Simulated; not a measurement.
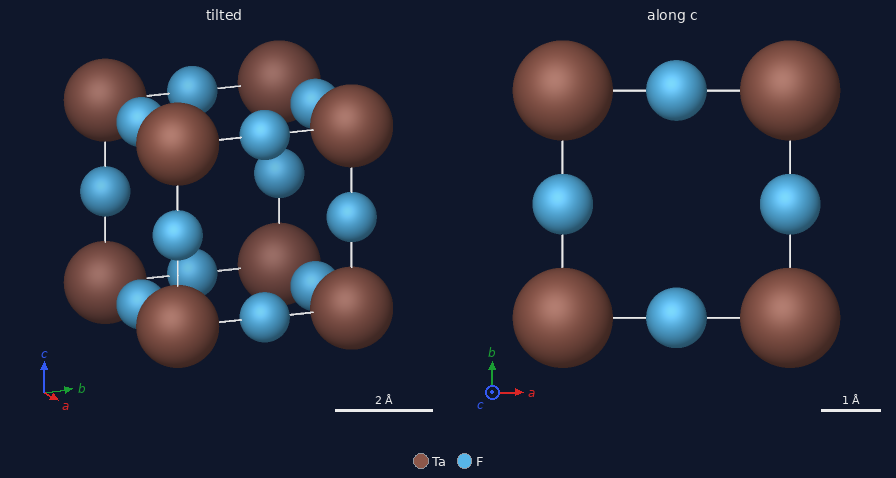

The figure gives a spheres-only picture of the atoms, viewed slightly off an axis and along the c axis. The conventional unit cell is drawn as a box.

**Formula?**

TaF₃. The cell holds 1 Ta, 3 F, counting shared atoms by their share.

**Give the crystal system and centring.**

Primitive cubic.

**Give the space group.**

Pm-3m (No. 221), with Ta on 1a and F on 3d.

**Which prototype does it follow?**

ReO₃ type.

The structure comes from a structure as deposited in the Crystallography Open Database. Earlier steps of the study, as a rule a relaxation of our own, may have changed the cell and positions, so they can lie some per cent off the listed ones. It went into a calculation with the program.

At this level of theory the run's own cell isn't at rest (compressed, at 20 GPa), so its distances can differ from those at equilibrium, the more so the softer the solid.

Time and hardware: a run of the PBEsol single point behind this (4 atoms in its input) took 9.9 s of wall time on one thread of Arm Neoverse V1, with a peak memory of 0.38 GiB. The host was shared, so the time is rough. The program was a development build.
